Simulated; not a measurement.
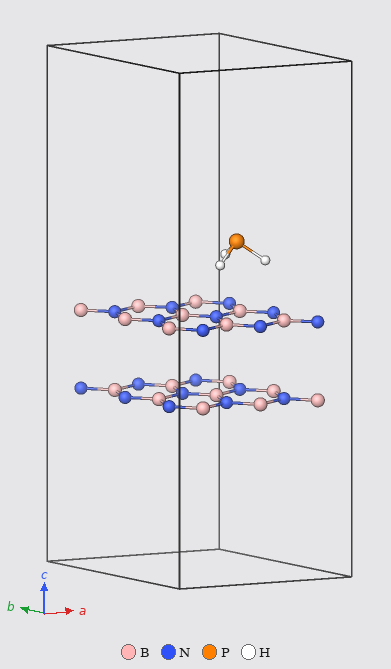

Structure drawing (ball-and-stick), viewed from the side at a slight tilt. The simulation cell is drawn as a box. Finite groups of bonded atoms are drawn whole.

B18PH3N18, a = 7.52 Å, b = 7.52 Å, c = 22.09 Å, α = 90.00°, β = 90.00°, γ = 120.00°.

Theory: DFT PBE+D3(BJ), scalar-relativistic, plane waves, PAW. Numerical settings: a plane-wave cutoff of 420 eV, 3×3×1 k-points, Gaussian smearing of 0.05 eV, no spin polarisation.

Classify it as metallic or gapped, with the value.

Answer. An insulator at this level, with a gap of 4.55 eV on the k-mesh (the true edges may lie between mesh points, so the gap can be somewhat smaller).

The cell started as a structure based on an entry of the Crystallography Open Database, from which, or from its relaxed cell, a slab was cut and an adsorbate added. The atoms were relaxed in a fixed cell with DFT PBE+D3(BJ), scalar-relativistic, plane waves, PAW, but for 18 held in place.

The PBE+D3(BJ) relaxation behind this (40 atoms in its input) took 3.4 min of wall time on 4 threads of Arm Neoverse V1, with a peak memory of 2.7 GiB. The host was shared, so the time is rough. The program was a development build.
